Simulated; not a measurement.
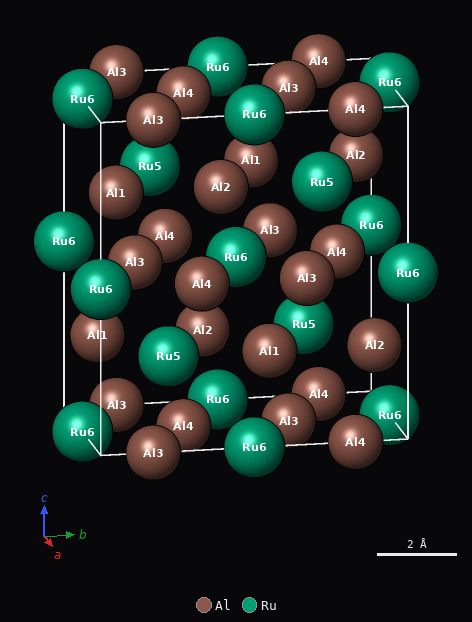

**Figure 1.** The starting structure (spheres-only view of the cell 4 times as large as that of the calculation, set on its symmetry axes, seen slightly off an axis; atoms are numbered from 1 in the order of the input). An atom can appear more than once, as a periodic image.

# Al$_{2}$Ru: geometry relaxation

- system: Al$_{2}$Ru (Fddd, 6 atoms in the cell)
- method: DFT r2SCAN, scalar-relativistic, plane waves, PAW, no spin polarisation

The structure derives from a Materials Project entry. Figures and captions count atoms from 1; the log counts them from 0 in places.

**Output**
```
Engine: dft, x86_64-unknown-linux-gnu
Pseudopotentials: kind: paw
Pseudopotential: Al, paw, valence charge 3, recommended cutoff 500 eV (meta_gga), Al.paw
Pseudopotential: Ru, paw, valence charge 16, recommended cutoff 500 eV (meta_gga), Ru.paw
Functional definition: r2SCAN
  parameter k0 = 0.174
  parameter k1 = 0.065
  parameter a1 = 4.9479
  exchange = r2scan_x(k0 = k0, k1 = k1, a1 = a1)
  correlation = r2scan_c
Crystal: 6 atoms, lattice volume = 82.438 Å³
Basis set: ecut = 500 eV, 2075 PW (Γ), exchange–correlation on 180×160×144 points (64 copies of the dense FFT grid, shifted against one another)
Bands: 28, of which v1, the nominal top of the filled ones, is band 22 counted from 1 (21 counted from 0)
Symmetry: 8 space group operations
Space group: Fddd (ITA 70), of the structure as read, at distance tolerance 4.4e-5 Å
k-points: 171 of 1000
Non-local potential: Al, projectors of the file, l = 0: 2, l = 1: 2, l = 2: 1
Non-local potential: Ru, projectors of the file, l = 0: 3, l = 1: 2, l = 2: 2, l = 3: 1
PAW form: soft (Blöchl's): semilocal exchange-correlation on the pseudo side does not see the compensation charge
PAW frozen core: Al, regenerated for the run's functional (the file was generated under x = pbe(κ = 0.804, μ = 0.2195149727645171), c = pbe(β = 0.06672455060314922))
PAW frozen core: Ru, regenerated for the run's functional (the file was generated under x = pbe(κ = 0.804, μ = 0.2195149727645171), c = pbe(β = 0.06672455060314922))
PAW one-centre angular grid: Al, 302 points (default); XC on 160 Gauss nodes
PAW one-centre angular grid: Ru, 590 points (default); XC on 160 Gauss nodes
Initial density: superposition of atomic densities (neutral atoms: chi_scale 0, normalization atom), corrected by the library's trained network
Initial wavefunctions: pseudopotential atomic-orbital guess
Functional: x = r2scan, c = r2scan; τ floored in thin density (d = 2e-4 eV/Å³)
SCF iter   1: F=—  HF=-13947.618389 eV  |F-HF|=—  |Δ(HF+E_count)|=         —  Δρ=6.37e-3  dr2=2.72e-2  dr2_τ=5.20e-2  ethr=1.77e-3  ⟨swp⟩=7.3  Hψ=23391  notcnv=0
preconditioner: auto → none  [insulator: Δε(μ)=0.148 eV  Ē_g=6.944 eV  σ=0.010 eV  W_gap=1.00  n_scr=16 (ndim 8)  ℏωp=21.6 eV  f_vac=0.000  D(μ)=0.00/eV (n_scr^D=0)  ε∞_Penn≈10.7]
SCF iter   2: F=—  HF=-13947.670301 eV  |F-HF|=—  |Δ(HF+E_count)|=   5.19e-2  Δρ=4.59e-3  dr2=1.66e-2  dr2_τ=1.24e-3  ethr=6.18e-5  ⟨swp⟩=2.1  Hψ=9339  notcnv=0  defer=248
SCF iter   3: F=—  HF=-13947.674262 eV  |F-HF|=—  |Δ(HF+E_count)|=   3.96e-3  Δρ=5.05e-3  dr2=3.69e-2  dr2_τ=3.02e-3  ethr=3.78e-5  ⟨swp⟩=2.1  Hψ=8702  notcnv=0  defer=248
SCF iter   4: F=—  HF=-13947.668241 eV  |F-HF|=—  |Δ(HF+E_count)|=   6.02e-3  Δρ=5.27e-4  dr2=1.63e-4  dr2_τ=8.63e-6  ethr=3.78e-5  ⟨swp⟩=2.0  Hψ=7353  notcnv=0  defer=248
SCF iter   5: F=—  HF=-13947.668248 eV  |F-HF|=—  |Δ(HF+E_count)|=   6.94e-6  Δρ=2.17e-4  dr2=1.86e-5  dr2_τ=1.58e-6  ethr=3.71e-7  ⟨swp⟩=2.6  Hψ=8135  notcnv=0  defer=248
SCF iter   6: F=—  HF=-13947.668263 eV  |F-HF|=—  |Δ(HF+E_count)|=   1.46e-5  Δρ=3.17e-5  dr2=3.49e-7  dr2_τ=2.40e-8  ethr=4.23e-8  ⟨swp⟩=2.0  Hψ=6900  notcnv=0  defer=248
SCF iter   7: F=-13947.668263 eV  HF=-13947.668263 eV  |F-HF|=5.27e-9  |Δ(HF+E_count)|=   3.74e-7  Δρ=4.06e-6  dr2=4.92e-9  dr2_τ=9.74e-10  ethr=2.27e-10  ⟨swp⟩=12.5  Hψ=32826  notcnv=0
SCF 1 converged in 7 iterations: F = -13947.668263 eV  dr2 = 4.92e-9
  greatest PAW one-centre occupation: 0.997 electrons in one spin orbital (limit 2), on the Ru atom at site 5 (counted from 0), in its partial waves of l = 1
relax step   1: F+E_penalty+E_count = -13947.66826329 eV  Δ(F+E_penalty+E_count) = +0.000e0 eV  max|allowed force component| = 1.772e-3 eV/Å  Δτ_max = 0.0000 Å  P = +0.042 GPa  Ω = 82.438 Å³  (7 SCF iters, dr2 threshold 1.00e-7 eV, accepted)
Crystal: 6 atoms, lattice volume = 82.461 Å³
Initial density: handed on by an earlier stage of this run
Initial wavefunctions: those handed on with the density
iter 1 solved again at ethr=1.07e-8 eV; its pass at ethr=3.10e-3 eV (dr2=4.69e-6 eV) is discarded
SCF iter   1: F=—  HF=-13947.668257 eV  |F-HF|=—  |Δ(HF+E_count)|=         —  Δρ=5.97e-5  dr2=4.61e-6  dr2_τ=9.55e-6  ethr=1.07e-8  ⟨swp⟩=2.0  Hψ=24580  notcnv=0
preconditioner: auto → none  [insulator: Δε(μ)=0.175 eV  Ē_g=6.931 eV  σ=0.010 eV  W_gap=1.00  n_scr=16 (ndim 8)  ℏωp=21.6 eV  f_vac=0.000  D(μ)=0.00/eV (n_scr^D=0)  ε∞_Penn≈10.7]
SCF iter   2: F=—  HF=-13947.668267 eV  |F-HF|=—  |Δ(HF+E_count)|=   9.64e-6  Δρ=8.72e-5  dr2=1.02e-5  dr2_τ=9.39e-7  ethr=1.05e-8  ⟨swp⟩=2.0  Hψ=8330  notcnv=0
SCF iter   3: F=—  HF=-13947.668265 eV  |F-HF|=—  |Δ(HF+E_count)|=   1.68e-6  Δρ=1.32e-5  dr2=1.25e-7  dr2_τ=7.64e-9  ethr=1.05e-8  ⟨swp⟩=2.1  Hψ=6763  notcnv=0
SCF iter   4: F=-13947.668265 eV  HF=-13947.668265 eV  |F-HF|=2.36e-11  |Δ(HF+E_count)|=   4.56e-9  Δρ=4.18e-6  dr2=9.17e-9  dr2_τ=2.76e-9  ethr=6.03e-11  ⟨swp⟩=7.0  Hψ=26617  notcnv=0
SCF 2 converged in 4 iterations: F = -13947.668265 eV  dr2 = 9.17e-9
relax step   2: F+E_penalty+E_count = -13947.66826488 eV  Δ(F+E_penalty+E_count) = -1.584e-6 eV  max|allowed force component| = 2.433e-3 eV/Å  Δτ_max = 0.0001 Å  P = -0.012 GPa  Ω = 82.461 Å³  energy of the carried Pulay correction = -6.388e-6 eV  (4 SCF iters, dr2 threshold 2.66e-8 eV, accepted)
Initial wavefunctions: pseudopotential atomic-orbital guess (no wavefunctions were taken with the density)
iter 1 solved again at ethr=1.29e-7 eV; its pass at ethr=3.10e-3 eV (dr2=5.66e-5 eV) is discarded
SCF iter   1: F=—  HF=-13947.668271 eV  |F-HF|=—  |Δ(HF+E_count)|=         —  Δρ=4.18e-6  dr2=9.17e-9  dr2_τ=1.71e-9  ethr=1.29e-7  ⟨swp⟩=3.0  Hψ=36173  notcnv=0
eigensolver tolerance schedule: the retry pair's looser diagonalisation over-reported the residual by 6169.84 of it (diagonalisation noise at 0.34 of the residual, at the tolerance the schedule requests for it); recorded, not acted on — ethr = c·dr2/N_el stays at c = 1.0e-1
preconditioner: auto → none  [insulator: Δε(μ)=0.176 eV  Ē_g=6.931 eV  σ=0.010 eV  W_gap=1.00  n_scr=16 (ndim 8)  ℏωp=21.6 eV  f_vac=0.000  D(μ)=0.00/eV (n_scr^D=0)  ε∞_Penn≈10.7]
SCF iter   2: F=—  HF=-13947.668270 eV  |F-HF|=—  |Δ(HF+E_count)|=   3.90e-7  Δρ=2.87e-6  dr2=7.66e-9  dr2_τ=4.79e-10  ethr=2.08e-11  ⟨swp⟩=2.6  Hψ=9003  notcnv=0
SCF iter   3: F=—  HF=-13947.668270 eV  |F-HF|=—  |Δ(HF+E_count)|=   1.46e-9  Δρ=3.13e-6  dr2=1.25e-8  dr2_τ=1.10e-9  ethr=1.74e-11  ⟨swp⟩=2.3  Hψ=7460  notcnv=0
SCF iter   4: F=-13947.668270 eV  HF=-13947.668270 eV  |F-HF|=5.46e-12  |Δ(HF+E_count)|=   1.79e-9  Δρ=1.38e-7  dr2=7.77e-12  dr2_τ=3.78e-12  ethr=1.00e-12  ⟨swp⟩=5.3  Hψ=25282  notcnv=0
SCF 3 converged in 4 iterations: F = -13947.668270 eV  dr2 = 7.77e-12
relax step   3: F+E_penalty+E_count = -13947.66827016 eV  Δ(F+E_penalty+E_count) = -5.286e-6 eV  max|allowed force component| = 2.448e-3 eV/Å  Δτ_max = 0.0000 Å  P = -0.012 GPa  Ω = 82.461 Å³  stress off target by 3.11e-2 GPa  SCF on the basis re-selected at this cell (its energy is not comparable with the rows above)  (4 SCF iters)
```

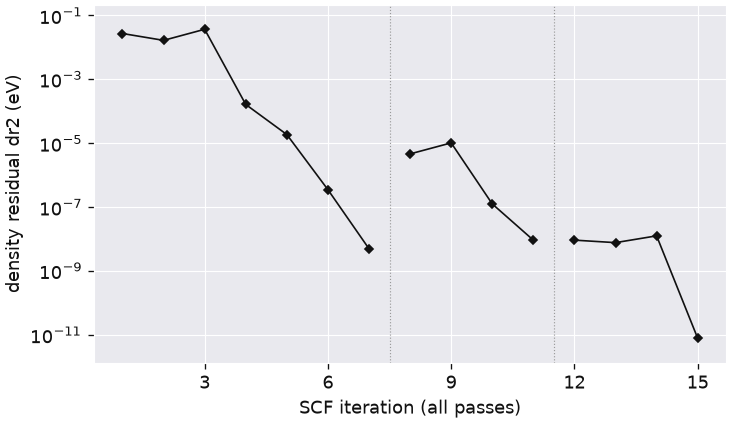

**Figure 2.** Convergence of the self-consistent field: density residual dr2 against the SCF iteration. The dotted lines part the SCF passes of the relaxation: geometry steps, rejected trials and re-solves on a re-selected basis. The passes take 7, 4 and 4 iterations.

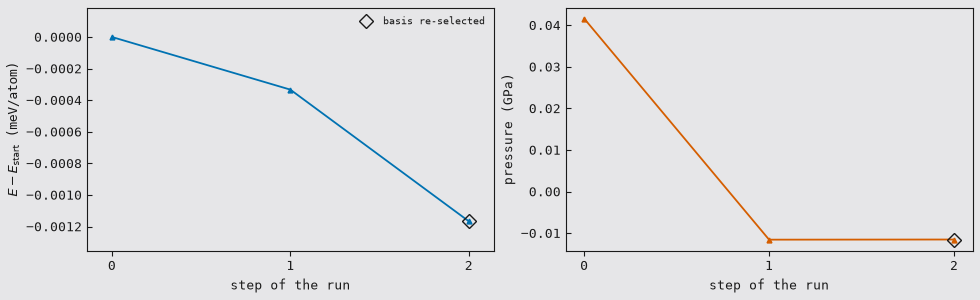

**Figure 3.** Progress of the relaxation, step by step (the first geometry is step 0 here and step 1 in the log). The atoms keep their places relative to the cell (all moves are under 0.005 Å). After 1 geometry step the energy has fallen by next to nothing (0.0 meV per atom). The largest force component goes from 0.0018 to 0.0024 eV/Å. Pressure: 0.04 GPa at the start and −0.01 GPa at the end. A last SCF at the same geometry on a re-selected plane-wave basis shifts the energy by next to nothing (0.0 meV per atom).

```
basis re-selected at this cell: Δ(F+E_penalty+E_count) = -5.286e-6 eV, ΔP = +0.000 GPa vs the last step (what re-selecting the basis moved, of the pressure what is left beyond the Pulay correction that the steps carried, after the strain that the cell walked since its last selection, with what the two solves' SCF thresholds leave and, on support functions, any second-order correction that the steps lacked; it is no measure of the basis error at this ecutwfc). This SCF's stress stands 3.11e-2 GPa from its target on what of the cell is left free (relax.cell.stress_tol is 5.00e-2 GPa) and its largest allowed force component is 2.45e-3 eV/Å (relax.f_tol is 5.00e-3 eV/Å): within both
SCF converged after 4 iterations
Free energy (F): -13947.668270 eV
Harris-Foulkes:  -13947.668270 eV  (|F-HF|=5.46e-12)
Internal energy: -13947.668270 eV  (E = F + TS)
E sigma→0 (E₀):  -13947.668270 eV
Fermi energy:    14.194283 eV
--- Per-component energies (eV) ---
  E_band       = -321.150702
  E_kinetic    = 1133.850424
  E_local      = -4203.051603  (includes V_loc(G=0)·N_el)
  E_nonlocal   = 725.806717
  E_hartree    = 1559.515889
  E_xc         = -521.091473
  E_vxc        = -667.459926  (∫ρ·V_xc dr)
  E_paw        = -8852.369851  (= ΣΔE_a)
  E_vpaw       = -472.967719  (= ΣTr[D̂ρ^β])
  E_aug_tail   = 0.000178  (compensation charges beyond the density's cutoff)
  E_vtau       = 43.639464  (kinetic-family band-sum trace: ∫τ·v_τ [+ j·A + Jᵃ·Aᵃ] dr)
  E_ewald      = -3789.466208
  E_core_change = -0.862343  (= ΣΔE_core)
  E_smearing   = -0.000000  (= −TS)
  E_closure    = -0.000000  (closes the sum)
  Σ components = -13947.668270   (vs F -13947.668270, Δ=0.00e0)
--- Forces (eV/Å), atoms counted from 1 ---
  atom   1  Al     0.00000000    -0.00244793     0.00000000
  atom   2  Al    -0.00000000     0.00244793     0.00000000
  atom   3  Al    -0.00000000     0.00244793     0.00000000
  atom   4  Al     0.00000000    -0.00244793     0.00000000
  atom   5  Ru     0.00000000    -0.00000000     0.00000000
  atom   6  Ru    -0.00000000     0.00000000     0.00000000
  max |Σ_I F_I| component: 0.00e0 eV/Å
--- Stress (GPa, compression-positive) ---
       -0.031081      -0.000000      -0.000000
       -0.000000      -0.001228       0.000000
       -0.000000       0.000000      -0.002292
  P = ⅓ Tr σ = -0.0115 GPa (-0.115 kbar)
--- Band table (eV; the first three rows and the last of 171) ---
  k-point 0: bands = ["-60.6292", "-60.6149", "-29.9945", "-29.9112", "-29.9009", "-29.8473", "-29.8379", "-29.8353", "2.4653", "7.5890", "9.1719", "9.1816", "9.7259", "10.3593", "10.5013", "10.6028", "10.6764", "10.9829", "12.0001", "12.7587", "12.8847", "14.1067", "15.9578", "16.4735", "16.6251", "16.8297", "17.0217", "17.7602"]
  k-point 1: bands = ["-60.6289", "-60.6152", "-29.9934", "-29.9153", "-29.8981", "-29.8485", "-29.8372", "-29.8352", "2.5904", "7.5903", "8.7598", "9.2686", "9.4723", "10.4912", "10.5925", "10.7246", "10.8581", "11.0586", "11.9105", "12.6962", "12.8575", "13.5771", "15.8132", "16.0400", "16.5420", "16.7788", "17.0215", "18.0839"]
  k-point 2: bands = ["-60.6281", "-60.6159", "-29.9904", "-29.9226", "-29.8944", "-29.8507", "-29.8371", "-29.8341", "2.9603", "7.5402", "8.1532", "9.0146", "9.4775", "10.3879", "10.5151", "10.8767", "11.0769", "11.5811", "11.8299", "12.4423", "12.6740", "12.8980", "15.1120", "15.8704", "16.4474", "16.5605", "17.5579", "18.3680"]
  k-point 170: bands = ["-60.6220", "-60.6220", "-29.9494", "-29.9494", "-29.8903", "-29.8903", "-29.8258", "-29.8258", "4.5024", "4.5024", "8.6352", "8.6352", "10.1377", "10.1377", "10.4940", "10.4940", "11.7084", "11.7084", "12.4493", "12.4493", "12.7317", "12.7317", "16.4647", "16.4647", "16.7877", "16.7877", "17.9430", "17.9430"]
--- Relaxed structure (2 steps of the walk, 2 accepted, 1 SCFs on fresh bases) ---
  F+E_penalty+E_count = -13947.66827016 eV   max|allowed force component| = 2.448e-3 eV/Å   (the final SCF, on the basis selected at the relaxed cell)
  cell:  # Å, volume = 82.4606 Å³
    - [0.0, 3.989506998687065, 4.3914546617171375]
    - [2.353361594422697, 0.0, 4.3914546617171375]
    - [2.353361594422697, 3.989506998687065, 0.0]
  atoms:
    - { symbol: Al, position: [0.07904595648383106, 0.42095404351616894, 0.07904595648383106] }
    - { symbol: Al, position: [0.4209540435161691, 0.07904595648383089, 0.42095404351616916] }
    - { symbol: Al, position: [0.17095404351616894, 0.8290459564838311, 0.17095404351616894] }
    - { symbol: Al, position: [0.8290459564838312, 0.17095404351616883, 0.8290459564838311] }
    - { symbol: Ru, position: [0.7500000000000002, 0.75, 0.7499999999999999] }
    - { symbol: Ru, position: [0.5000000000000001, 0.4999999999999999, 0.5] }
```

**Trajectory as extended XYZ (Å, eV, eV/Å), 3 frames, from step=1 to step=3**
```
6
Lattice="0.0000 3.9898 4.3915 2.3525 0.0000 4.3915 2.3525 3.9898 0.0000" Properties=species:S:1:pos:R:3:forces:R:3 step=1 energy=-13947.66826 pressure_GPa=0.04
Al    1.1762    0.6309    2.1958    0.0000  -0.0018   0.0000
Al    1.1762    3.3590    2.1958    0.0000   0.0018   0.0000
Al    2.3525    1.3640    4.3915    0.0000   0.0018   0.0000
Al    2.3525    6.6156    4.3915    0.0000  -0.0018   0.0000
Ru    3.5287    5.9848    6.5873    0.0000   0.0000   0.0000
Ru    2.3525    3.9898    4.3915    0.0000   0.0000   0.0000
6
Lattice="0.0000 3.9895 4.3915 2.3534 0.0000 4.3915 2.3534 3.9895 0.0000" Properties=species:S:1:pos:R:3:forces:R:3 step=2 energy=-13947.66827 pressure_GPa=-0.01
Al    1.1767    0.6307    2.1957    0.0000  -0.0024   0.0000
Al    1.1767    3.3588    2.1957    0.0000   0.0024   0.0000
Al    2.3534    1.3640    4.3915    0.0000   0.0024   0.0000
Al    2.3534    6.6150    4.3915    0.0000  -0.0024   0.0000
Ru    3.5300    5.9843    6.5872    0.0000   0.0000   0.0000
Ru    2.3534    3.9895    4.3915    0.0000   0.0000   0.0000
6
Lattice="0.0000 3.9895 4.3915 2.3534 0.0000 4.3915 2.3534 3.9895 0.0000" Properties=species:S:1:pos:R:3:forces:R:3 step=3 energy=-13947.66827 pressure_GPa=-0.01
Al    1.1767    0.6307    2.1957    0.0000  -0.0024   0.0000
Al    1.1767    3.3588    2.1957    0.0000   0.0024   0.0000
Al    2.3534    1.3640    4.3915    0.0000   0.0024   0.0000
Al    2.3534    6.6150    4.3915    0.0000  -0.0024   0.0000
Ru    3.5300    5.9843    6.5872    0.0000   0.0000   0.0000
Ru    2.3534    3.9895    4.3915    0.0000   0.0000   0.0000
```

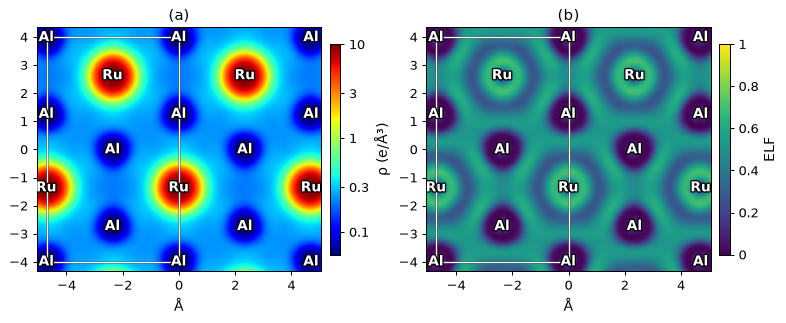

**Figure 4.** (a) valence electron density; (b) ELF on the (001) plane of the conventional cell. The section cuts through Al and Ru sites. Al–Ru (2.63 Å): ρ at the midpoint is about 0.35 e/Å³; the ELF is about 0.40 at the midpoint. Al–Al (2.67 Å): the density is about 0.23 e/Å³ at the midpoint; the ELF is about 0.55 at the midpoint. Al–Ru (2.72 Å): ρ at the midpoint is about 0.33 e/Å³; the ELF is about 0.40 at the midpoint. Al–Al (2.73 Å): ρ is about 0.2 e/Å³ halfway; the ELF is about 0.50 at the midpoint. Away from the nuclei the density in this plane falls to 0.2 e/Å³ at its lowest. The strong features right at Ru lie inside the PAW spheres (semicore, d or f shells) and say nothing about bonding. In a PAW calculation such maps are meaningful between the atoms, not at the nuclei.

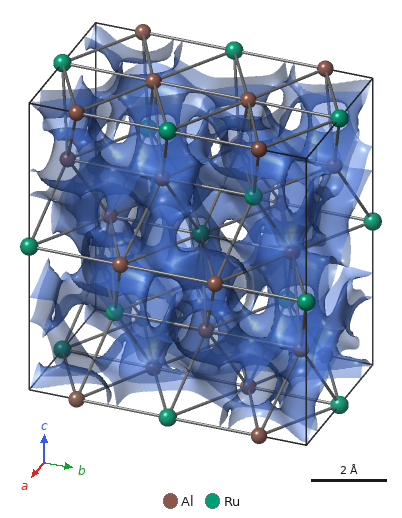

**Figure 5.** Isosurface of the ELF at 0.5 (blue), seen at an oblique angle. Core shells and regions of very low density are left out. Sticks mark near contacts. The outline is the cell set on symmetry axes. Profiles from the grid: Al–Ru (2.57 Å): the ELF is about 0.40 at the midpoint. Al–Al (2.60 Å): the ELF peaks at about 0.65 between the atoms.

The run was set up as follows.

**Input**
```yaml
crystal:
  lattice:
    - [0.0, 3.9898374997, 4.3915250777]
    - [2.3524746913, 0.0, 4.3915250777]
    - [2.3524746913, 3.9898374997, 0.0]
  atoms:
    - { symbol: Al, position: [0.07906103, 0.42093897, 0.07906103] }
    - { symbol: Al, position: [0.42093897, 0.07906103, 0.42093897] }
    - { symbol: Al, position: [0.17093897, 0.82906103, 0.17093897] }
    - { symbol: Al, position: [0.82906103, 0.17093897, 0.82906103] }
    - { symbol: Ru, position: [0.75, 0.75, 0.75] }
    - { symbol: Ru, position: [0.5, 0.5, 0.5] }
basis:
  ecutwfc: 500
kpoints:
  mp_grid: { grid: [10, 10, 10] }
hamiltonian:
  xc: r2scan
scf:
  occupations: { method: gaussian, width: 0.01 }
output:
  forces: true
  stress: true
  eigenvalues: true
  write_density: true
  write_potential: true
  elf: true
  volumetric_format: npy
relax:
  adjacent_minimum: "off"
  f_tol: 0.005
  max_steps: 80
  cell: { stress_tol: 0.05 }
```

Launched with:
```bash
dft run input.yaml --threads 1 --pin off --max-ram 2560MiB --backend cpu --events-out ev --progress --plain --runs-dir out
```

**Summary**

```json
{"quantity": "outcome", "value": "converged"}
{"quantity": "space group (tolerance 0.01 Å)", "value": "Fddd (70)"}
{"quantity": "electrons treated", "value": "44"}
{"quantity": "free energy", "value": "−13947.6683 eV"}
{"quantity": "Fermi energy", "value": "14.194 eV"}
{"quantity": "gap on the k-point mesh", "value": "0.18 eV"}
{"quantity": "pressure", "value": "−0.01 GPa"}
{"quantity": "final volume", "value": "82.46 Å³"}
{"quantity": "largest force (length of the vector) at the end", "value": "0.002 eV/Å"}
{"quantity": "final cell", "value": "a = 5.933 Å, b = 4.982 Å, c = 4.632 Å, α = 76.11°, β = 54.61°, γ = 49.28°"}
{"quantity": "hardware", "value": "1 thread of Intel Xeon (Granite Rapids), 32 GiB of memory available, shared host"}
{"quantity": "wall time", "value": "79 s"}
{"quantity": "peak memory", "value": "0.99 GiB"}
```
